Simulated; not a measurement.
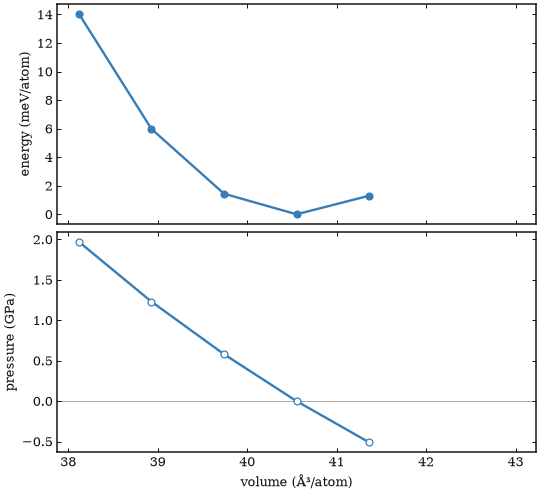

Plotted: energy and pressure against volume for I, space group Fmmm (No. 69).

Starting cell:
```
CELL_PARAMETERS angstrom
0.00000 2.36560 3.90984
2.19225 0.00000 3.90984
2.19225 2.36560 0.00000
ATOMIC_POSITIONS crystal
I 0.00000 0.00000 0.00000
```

Computed with an electronic-structure code: plane-wave DFT, no spin polarisation; energies at scaled volumes of the given cell, shape and fractions fixed, counted from the fit's minimum, third-order Birch-Murnaghan fit. Level: r2SCAN.

- k mesh: 9×9×9
- occupations: Fermi–Dirac
- smearing width: 0.05 eV
- potentials: built-in PAW
- wave cutoff: 500 eV
- density cutoff: 2000 eV

The points at volume 42.17 Å³/atom and 42.99 Å³/atom are left out of the plot. What values does the calculation give there?

```tsv
volume (Å³/atom)	energy (meV/atom)	pressure (GPa)
42.17	5.03	-0.95
42.99	10.88	-1.35
```

Keep in mind: the atomic fractions, and in a volume scan the shape, are frozen while scaling, which makes layered, chain and framework solids too stiff.

Time and hardware: a run of the r2SCAN equation of state behind this took 44 s of wall time on 2 threads of Arm Neoverse V1. The host was shared, so the time is rough. The program was a development build.
